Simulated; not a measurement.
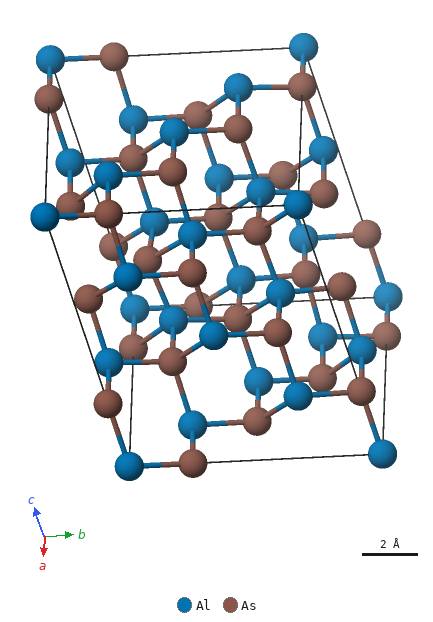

Figure 1. The input geometry (ball-and-stick view of the cell of the calculation, seen at an oblique angle). An atom can appear more than once, as a periodic image.

**Al15As16 (charge −1): geometry relaxation (part 1 of 3)**

- system: Al15As16 (defect cell, 31 atoms in the cell, total charge −1)
- method: DFT PBE, scalar-relativistic, plane waves, PAW, spin-polarised

The structure derives from a Materials Project entry. It belongs to a series of runs on one base structure; here: Al vacancy (site a), charge -1, atoms relaxed at the host's cell, started again with a moment of 2 μB.

**The program's output**
```
Engine: dft, x86_64-unknown-linux-gnu
Pseudopotentials: kind: paw
Pseudopotential: Al, paw, valence charge 3, recommended cutoff 420 eV (normal), Al.paw
Pseudopotential: As, paw, valence charge 15, recommended cutoff 420 eV (normal), As.paw
Functional definition: PBE
  parameter kappa = 0.804
  parameter beta = 0.06672455060314922
  exchange = pbe_x(kappa = kappa, mu = beta*pi^2/3)
  correlation = pbe_c(beta = beta)
Crystal: 31 atoms, lattice volume = 751.708 Å³
Basis set: ecut = 420 eV, 14771 PW (Γ), exchange–correlation on 144×144×144 points (8 copies of the dense FFT grid, shifted against one another)
Bands: 175, of which v1, the nominal top of the filled ones, is band 143 counted from 1 (142 counted from 0)
Symmetry: 24 space group operations
Space group: I-43m (ITA 217), of the structure as read, at distance tolerance 9.1e-5 Å
Magnetic group: BNS 217.78 (UNI 1580), of the structure as read, at distance tolerance 9.1e-5 Å
k-points: 3 of 8
Non-local potential: Al, projectors of the file, l = 0: 2, l = 1: 2, l = 2: 1
Non-local potential: As, projectors of the file, l = 0: 2, l = 1: 2, l = 2: 3, l = 3: 1
PAW form: soft (Blöchl's): semilocal exchange-correlation on the pseudo side does not see the compensation charge
PAW one-centre angular grid: Al, 110 points (default); XC on 64 Gauss nodes
PAW one-centre angular grid: As, 590 points (default); XC on 64 Gauss nodes
Initial density: superposition of atomic densities (chi_scale 0.1, normalization cell)
Starting moments: Σ|m| = 2 μB on 4 of 31 sites
Initial wavefunctions: pseudopotential atomic-orbital guess
Functional: x = pbe(κ = 0.804, μ = 0.2195149727645171), c = pbe(β = 0.06672455060314922)
SCF iter   1: F=—  HF=-85768.147839 eV  |F-HF|=—  |Δ(HF+E_count)|=         —  Δρ=2.24e-2 (↑2.24e-2 ↓2.05e-2)  dr2=9.26e0  dr2_m=1.23e0  M=0.250 μB ∫|m|=0.330 μB  β_m=0.30  ethr=3.10e-3  ⟨swp⟩=6.0  Hψ=4013  notcnv=0  defer=21
preconditioner: auto → Resta (q_TF=auto, 2.322 Å⁻¹)  ε∞=4.4  [insulator: Δε(μ)=0.250 eV  Ē_g=8.272 eV  σ=0.010 eV  W_gap=0.67  n_scr=140 (ndim 8)  ℏωp=15.2 eV  f_vac=0.000  D(μ)=38.57/eV (n_scr^D=368)  ε∞_Penn≈4.4]
spin=Collinear: Resta preconditioning applied to the charge; magnetization (m = ρ↑ − ρ↓) channel mixes plain (no charge-response kernel on spin).
SCF iter   2: F=—  HF=-85767.462743 eV  |F-HF|=—  |Δ(HF+E_count)|=   6.85e-1  Δρ=1.65e-2 (↑1.65e-2 ↓1.51e-2)  dr2=5.14e0  dr2_m=6.08e-1  M=0.250 μB ∫|m|=0.308 μB  β_m=0.30  ethr=3.10e-3  ⟨swp⟩=1.0  Hψ=1212  notcnv=0  defer=39
SCF iter   3: F=—  HF=-85766.574381 eV  |F-HF|=—  |Δ(HF+E_count)|=   8.88e-1  Δρ=7.16e-3 (↑6.89e-3 ↓7.16e-3)  dr2=1.50e-1  dr2_m=2.99e-1  M=0.250 μB ∫|m|=0.293 μB  β_m=0.30  ethr=1.80e-3  ⟨swp⟩=2.0  Hψ=1308  notcnv=0  defer=63
SCF iter   4: F=—  HF=-85766.614881 eV  |F-HF|=—  |Δ(HF+E_count)|=   4.05e-2  Δρ=4.95e-3 (↑4.72e-3 ↓4.95e-3)  dr2=5.07e-2  dr2_m=1.48e-1  M=0.250 μB ∫|m|=0.286 μB  β_m=0.30  ethr=5.26e-5  ⟨swp⟩=2.5  Hψ=1121  notcnv=0  defer=155
SCF iter   5: F=—  HF=-85766.654999 eV  |F-HF|=—  |Δ(HF+E_count)|=   4.01e-2  Δρ=3.34e-3 (↑3.23e-3 ↓3.34e-3)  dr2=6.27e-3  dr2_m=7.32e-2  M=0.250 μB ∫|m|=0.279 μB  β_m=0.30  ethr=1.77e-5  ⟨swp⟩=2.5  Hψ=1318  notcnv=0  defer=155
SCF iter   6: F=—  HF=-85766.666525 eV  |F-HF|=—  |Δ(HF+E_count)|=   1.15e-2  Δρ=2.34e-3 (↑2.34e-3 ↓2.26e-3)  dr2=7.67e-4  dr2_m=3.62e-2  M=0.250 μB ∫|m|=0.276 μB  β_m=0.30  ethr=2.19e-6  ⟨swp⟩=2.2  Hψ=1946  notcnv=0  defer=155
SCF iter   7: F=—  HF=-85766.669108 eV  |F-HF|=—  |Δ(HF+E_count)|=   2.58e-3  Δρ=1.64e-3 (↑1.64e-3 ↓1.59e-3)  dr2=3.02e-4  dr2_m=1.79e-2  M=0.250 μB ∫|m|=0.273 μB  β_m=0.30  ethr=2.68e-7  ⟨swp⟩=2.0  Hψ=1764  notcnv=0  defer=155
Mixer restart at iter 7: flushing history
spin-set hold released at iteration 7 (site moments contracting): the magnetisation degrees of freedom join the quasi-Newton model from the next iteration; the mixer history was flushed
SCF iter   8: F=—  HF=-85766.670371 eV  |F-HF|=—  |Δ(HF+E_count)|=   1.26e-3  Δρ=1.15e-3 (↑1.15e-3 ↓1.13e-3)  dr2=1.80e-4  dr2_m=8.87e-3  M=0.250 μB ∫|m|=0.271 μB  β_m=0.65  ethr=1.05e-7  ⟨swp⟩=2.0  Hψ=1747  notcnv=0  defer=155
SCF iter   9: F=—  HF=-85766.671947 eV  |F-HF|=—  |Δ(HF+E_count)|=   1.58e-3  Δρ=3.20e-5 (↑3.20e-5 ↓2.79e-5)  dr2=1.68e-5  dr2_m=3.61e-6  M=0.250 μB ∫|m|=0.267 μB  β_m=0.58  ethr=6.31e-8  ⟨swp⟩=2.0  Hψ=1392  notcnv=0  defer=155
SCF iter  10: F=—  HF=-85766.671922 eV  |F-HF|=—  |Δ(HF+E_count)|=   2.46e-5  Δρ=1.90e-5 (↑1.90e-5 ↓1.86e-5)  dr2=4.75e-6  dr2_m=1.76e-6  M=0.250 μB ∫|m|=0.266 μB  β_m=0.79  ethr=5.46e-9  ⟨swp⟩=16.0  Hψ=9898  notcnv=0
SCF iter  11: F=—  HF=-85766.671932 eV  |F-HF|=—  |Δ(HF+E_count)|=   9.62e-6  Δρ=7.77e-6 (↑7.77e-6 ↓7.61e-6)  dr2=1.31e-6  dr2_m=2.32e-7  M=0.250 μB ∫|m|=0.266 μB  β_m=0.90  ethr=1.66e-9  ⟨swp⟩=9.2  Hψ=6549  notcnv=0
SCF iter  12: F=-85766.671935 eV  HF=-85766.671935 eV  |F-HF|=1.08e-7  |Δ(HF+E_count)|=   3.05e-6  Δρ=1.18e-6 (↑1.16e-6 ↓1.18e-6)  dr2=7.58e-8  dr2_m=4.94e-10  M=0.250 μB ∫|m|=0.266 μB  ethr=4.60e-10  ⟨swp⟩=9.2  Hψ=6093  notcnv=0
SCF 1 converged in 12 iterations: F = -85766.671935 eV  dr2 = 7.58e-8
  greatest PAW one-centre occupation: 0.999 electrons in one spin orbital (limit 2), on the As atom at site 30 (counted from 0), in its partial waves of l = 2
relax step   1: F+E_penalty+E_count = -85766.67193525 eV  Δ(F+E_penalty+E_count) = +0.000e0 eV  max|allowed force component| = 1.376e-2 eV/Å  Δτ_max = 0.0000 Å  (12 SCF iters, dr2 threshold 1.56e-5 eV, accepted)
Initial density: handed on by an earlier stage of this run
Starting moments: Σ|m| = 2 μB on 4 of 31 sites; this step starts from the density that it was given
Initial wavefunctions: those handed on with the density
iter 1 solved again at ethr=2.66e-11 eV; its pass at ethr=3.10e-3 eV (dr2=7.60e-8 eV) is discarded
SCF iter   1: F=—  HF=-85766.671935 eV  |F-HF|=—  |Δ(HF+E_count)|=         —  Δρ=1.18e-6 (↑1.16e-6 ↓1.18e-6)  dr2=7.58e-8  dr2_m=4.94e-10  M=0.250 μB ∫|m|=0.266 μB  β_m=0.30  ethr=2.66e-11  ⟨swp⟩=1.0  Hψ=2472  notcnv=0
preconditioner: auto → Resta (q_TF=auto, 2.322 Å⁻¹)  ε∞=4.5  [insulator: Δε(μ)=0.356 eV  Ē_g=8.102 eV  σ=0.010 eV  W_gap=0.67  n_scr=140 (ndim 8)  ℏωp=15.2 eV  f_vac=0.005  D(μ)=38.57/eV (n_scr^D=368)  ε∞_Penn≈4.5]
spin=Collinear: Resta preconditioning applied to the charge; magnetization (m = ρ↑ − ρ↓) channel mixes plain (no charge-response kernel on spin).
iter 2 did not close the SCF: its close was put off for a magnetic moment that had not settled (scf_convergence_deferred on its scf_iter line)
SCF iter   2: F=-85766.671935 eV  HF=-85766.671935 eV  |F-HF|=7.63e-8  |Δ(HF+E_count)|=   3.78e-8  Δρ=9.90e-7 (↑9.73e-7 ↓9.90e-7)  dr2=5.37e-8  dr2_m=2.96e-10  M=0.250 μB ∫|m|=0.266 μB  β_m=0.65  ethr=2.65e-11  ⟨swp⟩=6.0  Hψ=4170  notcnv=0
SCF iter   3: F=-85766.671935 eV  HF=-85766.671935 eV  |F-HF|=1.02e-10  |Δ(HF+E_count)|=   9.07e-8  Δρ=8.19e-8 (↑8.19e-8 ↓6.89e-8)  dr2=1.84e-10  dr2_m=1.81e-11  M=0.250 μB ∫|m|=0.266 μB  ethr=1.88e-11  ⟨swp⟩=4.8  Hψ=4560  notcnv=0
SCF 2 converged in 3 iterations: F = -85766.671935 eV  dr2 = 1.84e-10
relax step   2: F+E_penalty+E_count = -85766.67193527 eV  Δ(F+E_penalty+E_count) = -2.087e-8 eV  max|allowed force component| = 1.376e-2 eV/Å  Δτ_max = 0.0000 Å  (3 SCF iters, accepted)
```

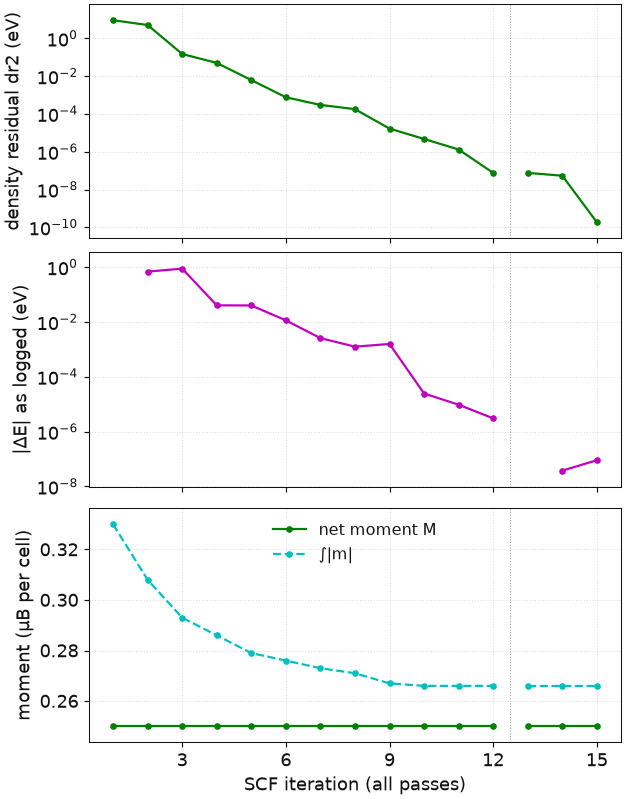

Figure 2. Convergence of the self-consistent field: density residual dr2, size of the energy change and magnetic moment against the SCF iteration. The dotted lines part the SCF passes of the relaxation: geometry steps, rejected trials and re-solves on a re-selected basis. The passes take 12 and 3 iterations. The net moment stays at 0.2 μB per cell.

```
SCF converged after 3 iterations
Magnetization: 0.2500 μB (143.1250 up, 142.8750 down)
Absolute magnetization: 0.2636 μB (∫|ρ↑−ρ↓|, with the PAW one-centre terms)
Spin contamination: 0.0003 ħ² per cell (⟨S²⟩ above its minimum at these occupations)
Per-site moments (μB) at R_I (Å): [(0.0008461470334170462, 1.0219484400511423), (0.0009071151316476831, 1.0290800467343195), (0.0008461470334168165, 1.0219484400511425), (0.000846147033417, 1.021948440051142), (0.0008461470334171391, 1.0219484400511425), (0.0008461470334171033, 1.0219484400511416), (0.0009071151316477538, 1.0290800467343202), (0.0008461470334170996, 1.0219484400511423), (0.0008461470334170194, 1.0219484400511423), (0.0009071151316476843, 1.02908004673432), (0.0008461470334169551, 1.0219484400511423), (0.0008461470334171016, 1.0219484400511423), (0.0008461470334171614, 1.0219484400511423), (0.0008461470334171241, 1.0219484400511423), (0.0008461470334170947, 1.021948440051142), (0.018577344102228836, 1.0219484400511423), (0.0037371039083445817, 1.0290800467343202), (0.0037371039083446667, 1.0290800467343195), (0.0037371039083448207, 1.0290800467343206), (0.0037371039083447387, 1.0290800467343204), (0.0037371039083446615, 1.0290800467343206), (0.003737103908344664, 1.02908004673432), (0.0037371039083447122, 1.0290800467343202), (0.0037371039083447144, 1.0290800467343202), (0.018577344102229058, 1.0219484400511423), (0.003737103908344321, 1.0290800467343204), (0.018577344102228992, 1.0219484400511423), (0.0037371039083448185, 1.0290800467343206), (0.0037371039083447257, 1.0290800467343202), (0.0037371039083446134, 1.0290800467343206), (0.018577344102228822, 1.0219484400511416)]
Free energy (F): -85766.671935 eV
Harris-Foulkes:  -85766.671935 eV  (|F-HF|=1.02e-10)
Internal energy: -85766.670007 eV  (E = F + TS)
E sigma→0 (E₀):  -85766.670971 eV
Entropy (-TS):   -0.001928 eV (-0.062 meV/atom)
Fermi energy:    6.040841 eV
--- Per-component energies (eV) ---
  E_band       = -4441.694088
  E_kinetic    = 1986.622413
  E_local      = -34298.442334  (includes V_loc(G=0)·N_el)
  E_nonlocal   = -10572.143303
  E_hartree    = 18245.619234
  E_xc         = -1861.188788
  E_vxc        = -1699.390536  (∫ρ·V_xc dr)
  E_paw        = -36377.742677  (= ΣΔE_a)
  E_vpaw       = 3650.422759  (= ΣTr[D̂ρ^β])
  E_aug_tail   = 0.000105  (compensation charges beyond the density's cutoff)
  E_ewald      = -22889.394658
  E_smearing   = -0.001928  (= −TS)
  E_closure    = -0.000000  (closes the sum)
  E_deformation_potential = -12.158909  (in the stress; not in F)
  Σ components = -85766.671935   (vs F -85766.671935, Δ=0.00e0)
--- Forces (eV/Å), atoms counted from 1 ---
  atom   1  Al     0.01376066    -0.01092675     0.01092675
  atom   2  Al    -0.00000000     0.00000000     0.00000000
  atom   3  Al    -0.01092675     0.01092675     0.01376066
  atom   4  Al     0.01376066     0.01092675    -0.01092675
  atom   5  Al    -0.01092675     0.01376066     0.01092675
  atom   6  Al     0.01092675     0.01092675    -0.01376066
  atom   7  Al    -0.00000000    -0.00000000     0.00000000
  atom   8  Al     0.01092675    -0.01376066     0.01092675
  atom   9  Al    -0.01376066    -0.01092675    -0.01092675
  atom  10  Al     0.00000000    -0.00000000    -0.00000000
  atom  11  Al     0.01092675    -0.01092675     0.01376066
  atom  12  Al    -0.01376066     0.01092675     0.01092675
  atom  13  Al    -0.01092675    -0.01376066    -0.01092675
  atom  14  Al    -0.01092675    -0.01092675    -0.01376066
  atom  15  Al     0.01092675     0.01376066    -0.01092675
  atom  16  As    -0.00635884     0.00635884     0.00635884
  atom  17  As    -0.01058570    -0.01058570     0.01057969
  atom  18  As     0.01057969     0.01058570     0.01058570
  atom  19  As     0.01058570    -0.01058570    -0.01057969
  atom  20  As    -0.01058570     0.01057969    -0.01058570
  atom  21  As     0.01058570    -0.01057969    -0.01058570
  atom  22  As     0.01058570     0.01057969     0.01058570
  atom  23  As    -0.01058570     0.01058570    -0.01057969
  atom  24  As     0.01058570     0.01058570     0.01057969
  atom  25  As    -0.00635884    -0.00635884    -0.00635884
  atom  26  As    -0.01058570    -0.01057969     0.01058570
  atom  27  As     0.00635884    -0.00635884     0.00635884
  atom  28  As     0.01057969    -0.01058570    -0.01058570
  atom  29  As    -0.01057969     0.01058570    -0.01058570
  atom  30  As    -0.01057969    -0.01058570     0.01058570
  atom  31  As     0.00635884     0.00635884    -0.00635884
  max |Σ_I F_I| component: 2.52e-17 eV/Å
--- Charged-cell corrections in eV (Makov–Payne, q = -1.000 e, ε = 11.564) ---
  F (periodic)     = -85766.671935  (uncorrected; the corrections below are reported, never added to it)
  E_corr1          = +0.197785  (monopole, q²α_M/2εL)
  F Makov-Payne    = -85766.474150  (F + E_corr1; no measured alignment; for a localised charge, not one spread in a band: unchecked)
  no potential alignment in this run, which stands beside a crystal: run the host's input off dft write-host-input, and read the two finished runs by dft place-levels (neither reads a slab, a wire or a sheet, whose cell leaves a vacuum)
--- Band table (eV; the first three rows and the last of 6) ---
```

Run time: a run of the PBE relaxation behind this (31 atoms in its input) took 76 s of wall time on 4 threads of Arm Neoverse N1, with a peak memory of 2.6 GiB. Command: `dft run input.yaml --threads 4 --pin off --max-ram 8192MiB --backend cpu --events-out ev --progress --plain --runs-dir out`. The machine was shared with other jobs. The program was a development build.
